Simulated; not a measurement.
SmAl₃Pd₂

Input file:

```
crystal:
  lattice:
    - [5.358969, 0.0, 0.0]
    - [-2.6794845, 4.6410032921, 0.0]
    - [0.0, 0.0, 4.19971]
  atoms:
    - { symbol: Sm, position: [0.0, 0.0, 0.0], spin: 5.0 }
    - { symbol: Pd, position: [0.6666666667, 0.3333333333, 0.0] }
    - { symbol: Pd, position: [0.3333333333, 0.6666666667, 0.0] }
    - { symbol: Al, position: [0.0, 0.5, 0.5] }
    - { symbol: Al, position: [0.5, 0.5, 0.5] }
    - { symbol: Al, position: [0.5, 0.0, 0.5] }
hamiltonian:
  xc: pbe
  pseudopotentials: { kind: paw }
magnetization:
  spin_polarized: true
kpoints:
  mp_grid: { grid: [5, 5, 5] }
scf:
  occupations: { method: fermi_dirac, width: 0.05 }
output:
  forces: true
  stress: true
  eigenvalues: true
  write_density: true
  write_potential: true
  elf: true
  volumetric_format: npy
```

Launched as:

```sh
dft run input.yaml --threads 2 --pin off --max-ram 5632MiB --backend cpu --events-out ev --progress --plain --runs-dir out
```

Below, planes, directions and counts refer to the conventional cell (a = 5.36 Å, b = 5.36 Å, c = 4.20 Å, α = 90.00°, β = 90.00°, γ = 120.00°).

Space group P6/mmm; computed pressure about 6 GPa in this cell; the SCF solution may not be the lowest one; no Hubbard U on the f states and no spin–orbit coupling; the program warned that a lower state may break the symmetry; spin-polarised.

Method: Kohn-Sham DFT of a periodic cell, PBE, built-in PAW.

The density is the valence pseudo-density of a PAW calculation; it isn't the true density close to the nuclei.

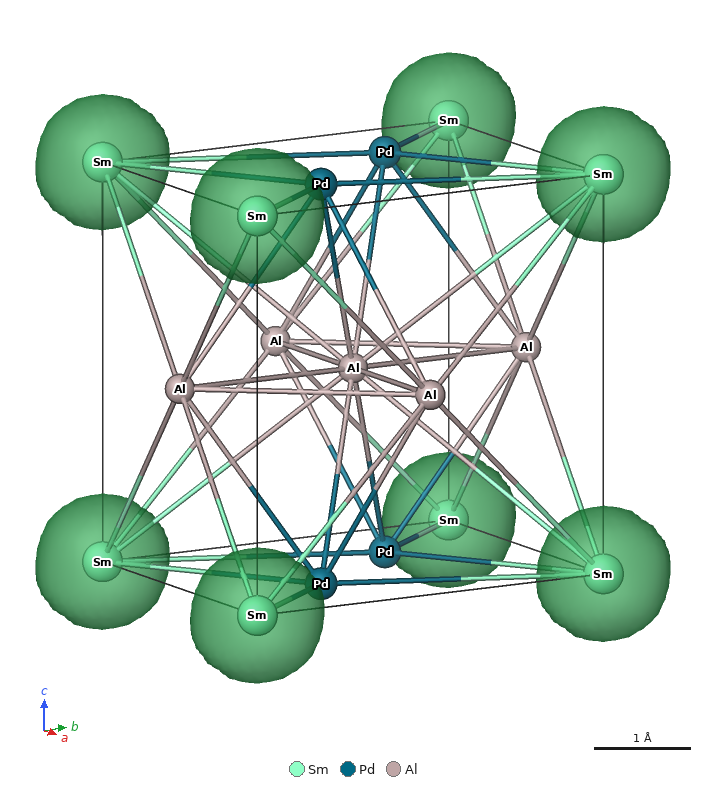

Figure 1. Isosurface of the spin density (up minus down) at +0.8 e/Å³ (green), seen slightly off an axis. Sticks mark near contacts.

Q: Where is the spin, and how is it ordered?

A: The spin density sits on Sm: +5.5 μB in one cell of 6 atoms: parallel moments, as they must be, since the calculation's own cell holds one magnetic site. The cell of the calculation (6 atoms) carries 5.7 μB of net spin moment.

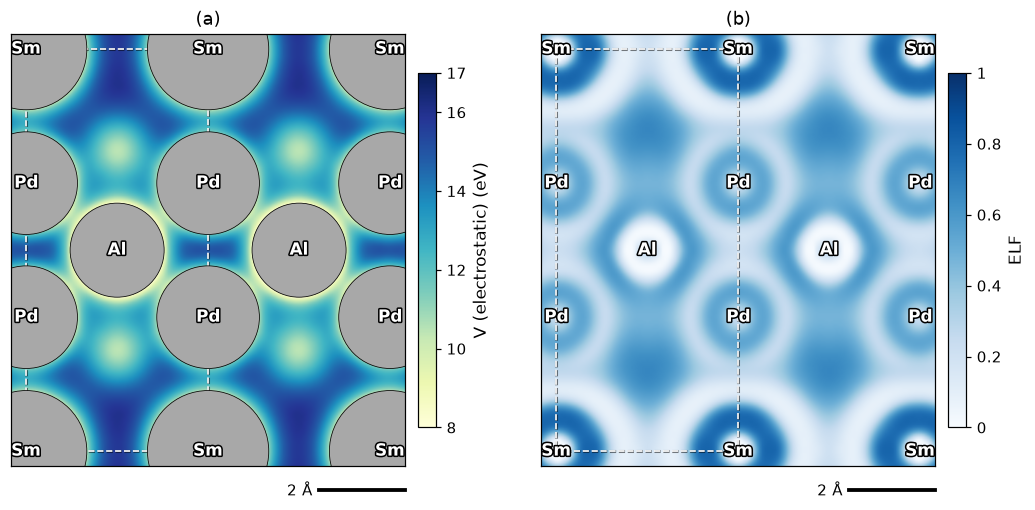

Figure 2. (a) electrostatic potential (local pseudopotential plus Hartree) felt by an electron; (b) ELF on the (110) plane of the conventional cell. Grey discs cover the atomic cores in the potential map.

Q: What do the fields say about this system?

A: The plane passes through Sm, Pd and Al nuclei. Al–Pd (2.61 Å): the ELF is about 0.35 at the midpoint; no shared electron pair shows on this line. Sm–Pd (3.09 Å): the ELF is about 0.15 at the midpoint (no shared electron pair shows on this line). The features right at Sm and Pd lie inside the PAW spheres, where the map follows smoothed inner orbitals and isn't to be read closely. Outside the cores the potential energy rises away from the atoms and is highest about 2.0 Å from the nearest atoms; its zero is arbitrary.

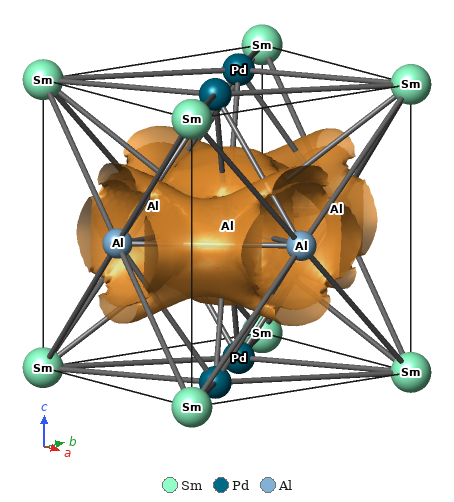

Figure 3. Isosurface of the electron localisation function at 0.55 (orange), seen slightly off an axis. Core shells and regions of very low density are left out. Sticks mark near contacts.

Q: Describe the localisation domains.

A: At this value the surface marks out sheets that run through the cell in two directions, counted in one cell of 6 atoms. Any copies at cell faces, edges or corners count once. Along the contacts the grid gives the following. Al–Al (2.68 Å): the ELF peaks at about 0.60 between the atoms.

Time and hardware: the PBE single point behind this (6 atoms in its input) took 96 s of wall time on 2 threads of Arm Neoverse V2, with a peak memory of 0.77 GiB. The host was shared with other jobs. The program was a development build.
